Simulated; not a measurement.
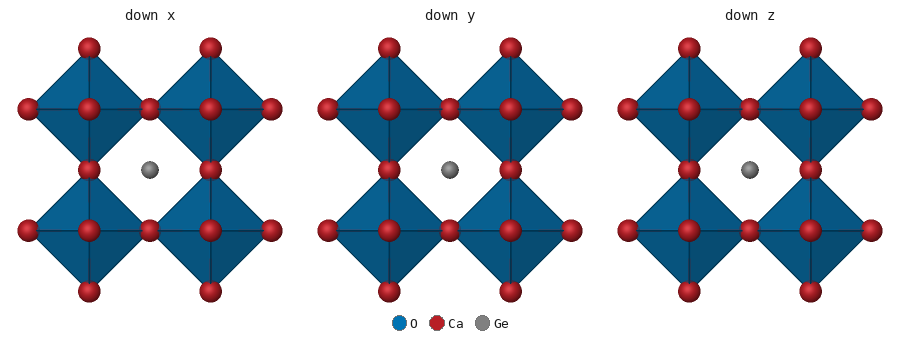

Blocks of 2 × 2 × 2 octahedra, seen down the three pseudocubic axes x, y and z (centre-to-centre directions).

The compound is Ca3GeO, taken as coordinates from a relaxation with the program, DFT PBE, scalar-relativistic, plane waves, PAW.

### Which atoms centre the octahedra, which link them, and which fill the cavities?

O at the centres, Ca at the shared corners, Ge in the cavities: an anti-perovskite framework of corner-sharing octahedra.

### Are the octahedra tilted?

The octahedra are not tilted (under 0.5° about every axis): a⁰a⁰a⁰.

### What are the O–Ca–O angles?

Along x: 180.0°; along y: 180.0°; along z: 180.0°.

### Which space group does the whole structure have?

Pm-3m (No. 221).

Timing: a run of the PBE cell relaxation behind this (5 atoms in its input) needed 61 s on one thread of Intel Xeon at 2.5 GHz (Skylake/Cascade Lake), with a peak memory of 0.43 GiB. The host was shared, and the program was a development build.
